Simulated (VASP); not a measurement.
**A series of single points on CdS**

System: CdS (Fm-3m, 2 atoms in the cell).
Method: Kohn-Sham DFT of a periodic cell, PBE, VASP PAW PBE potentials, recommended, no spin polarisation (VASP 6.6.1).

The 7 runs differ only in the geometry, by an even scaling of the cell at fixed fractional positions. The structure derives from a Materials Project entry.

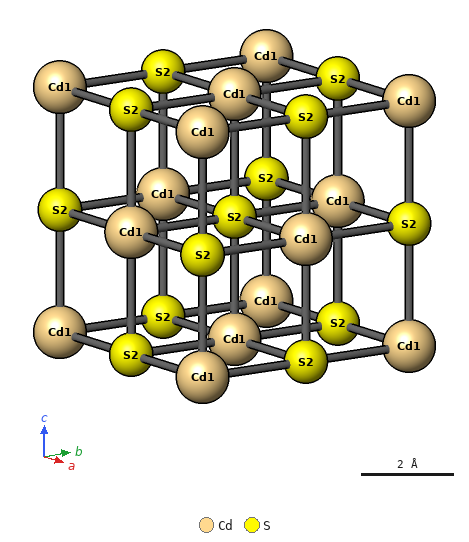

Figure 1. The structure of run 4 (ball-and-stick view of the cell 4 times as large as that of the calculation, set on its symmetry axes, seen at an oblique angle; atoms are numbered from 1 in the order of the input).

### INCAR of run 4
```
SYSTEM = CdS
PREC = Accurate
ENCUT = 520
EDIFF = 1E-7
ISMEAR = -1
SIGMA = 0.05
LREAL = .False.
LASPH = .True.
NELM = 80
ALGO = Normal
ISIF = 2
LWAVE = .False.
LCHARG = .False.
GGA = PE
NBANDS = 16
```

### KPOINTS of run 4
```
regular mesh
0
Gamma
  8 8 8
  0 0 0
```

### POSCAR of run 4
```
CdS
1.0
    0.0000000000      2.7532440000      2.7532440000
    2.7532440000      0.0000000000      2.7532440000
    2.7532440000      2.7532440000      0.0000000000
Cd S
1 1
Direct
    0.0000000000      0.0000000000      0.0000000000
    0.5000000000      0.5000000000      0.5000000000
```

Command:
```bash
cat potpaw_PBE.64/Cd/POTCAR potpaw_PBE.64/S/POTCAR > POTCAR
mpirun -np 1 vasp_std > vasp.out
```

Run 2 has the same physical settings and fractional positions; its lattice vectors (Å) are:
```
   0.000000    2.716033    2.716033
   2.716033    0.000000    2.716033
   2.716033    2.716033    0.000000
```

### Results, with one run withheld

| run | volume per atom (Å³) | free energy per atom, from the lowest run given (meV) | pressure (GPa) | gap on the mesh (eV) |
| --- | --- | --- | --- | --- |
| 1 | 19.618 | 18.62 | 5.07 | 0.25 |
| 2 | 20.036 | ? | ? | ? |
| 3 | 20.453 | 1.83 | 1.45 | 0.26 |
| 4 | 20.871 | 0.00 | −0.07 | 0.26 |
| 5 | 21.288 | 1.91 | −1.44 | 0.26 |
| 6 | 21.705 | 7.15 | −2.65 | 0.25 |
| 7 | 22.123 | 15.37 | −3.72 | 0.25 |

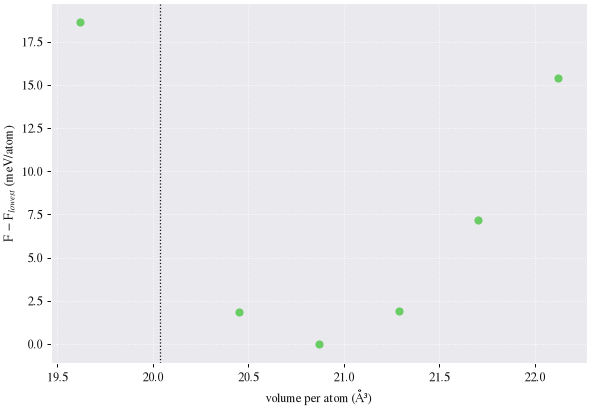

Figure 2. Free energy per atom of the runs given; the dotted line marks run 2.

What should run 2 give?

A cubic polynomial in V^(−2/3) (the Birch–Murnaghan form), fitted to the 6 runs given, misses them by under 0.01 meV per atom. With x = V^(−2/3) − 0.13145 Å⁻², it reads F = 0.16309 − 631.62 x + 6.0195e+05 x² + 1.8163e+06 x³ (meV per atom). At run 2 it gives 7.85 meV per atom, and the run itself gives 7.88. The slope of the fit gives a pressure −dF/dV of 3.18 GPa there, and the run prints 3.16 GPa. The fit has its minimum at 20.858 Å³ per atom, where V d²F/dV² gives 71.9 GPa: the bulk modulus at this level, since symmetry fixes the shape and the positions.

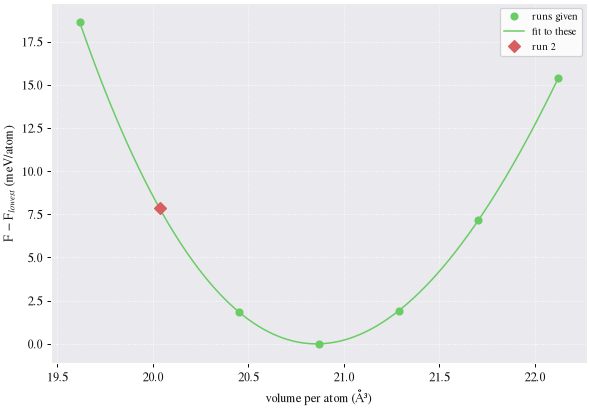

Figure 3. The fit and the withheld run.

### OSZICAR and lines of OUTCAR (run 2)
```
N       E                     dE             d eps       ncg     rms          rms(c)
DAV:   1     0.107098951416E+03    0.10710E+03   -0.93446E+03   960   0.106E+03
DAV:   2    -0.272095518586E+01   -0.10982E+03   -0.10209E+03  1088   0.257E+02
DAV:   3    -0.641613582890E+01   -0.36952E+01   -0.36894E+01  1184   0.497E+01
DAV:   4    -0.643172153362E+01   -0.15586E-01   -0.15585E-01  1104   0.321E+00
DAV:   5    -0.643186734354E+01   -0.14581E-03   -0.14581E-03  1200   0.301E-01    0.786E+00
DAV:   6    -0.588747796287E+01    0.54439E+00   -0.84266E-01  1248   0.117E+01    0.653E+00
DAV:   7    -0.586200575349E+01    0.25472E-01   -0.17329E-01  1128   0.299E+00    0.335E+00
DAV:   8    -0.586128884677E+01    0.71691E-03   -0.18773E-02  1088   0.172E+00    0.324E-01
DAV:   9    -0.586107249873E+01    0.21635E-03   -0.16971E-03  1120   0.601E-01    0.626E-02
DAV:  10    -0.586111109376E+01   -0.38595E-04   -0.19919E-04  1128   0.148E-01    0.518E-02
DAV:  11    -0.586113712137E+01   -0.26028E-04   -0.45397E-05  1120   0.697E-02    0.162E-02
DAV:  12    -0.586113277140E+01    0.43500E-05   -0.13430E-05  1208   0.447E-02    0.943E-03
DAV:  13    -0.586113301308E+01   -0.24167E-06   -0.14733E-06  1008   0.888E-03    0.197E-02
DAV:  14    -0.586113286588E+01    0.14720E-06   -0.20197E-07  1040   0.367E-03    0.271E-03
DAV:  15    -0.586113285796E+01    0.79106E-08   -0.44240E-09   536   0.758E-04
   1 F= -.58611329E+01 E0= -.58606238E+01  d E =-.101817E-02
[... from OUTCAR:]
  free energy    TOTEN  =        -5.86113286 eV
  energy without entropy =       -5.86011468  energy(sigma->0) =       -5.86062377
 E-fermi :   3.3085     XC(G=0): -10.5060     alpha+bet : -8.7784
  free  energy   TOTEN  =        -5.8611328580 eV
  energy  without entropy=       -5.8601146842  energy(sigma->0) =       -5.86062377
```

Wall time of the runs with 2 atoms in the input: PBE single point, 14 s; PBE equation of state (6 runs), 15 to 24 s each. They ran on one MPI rank of Intel Xeon Platinum 8488C (Sapphire Rapids). The times give a sense of scale, and aren't a controlled comparison. The hosts were shared, so the times are rough.
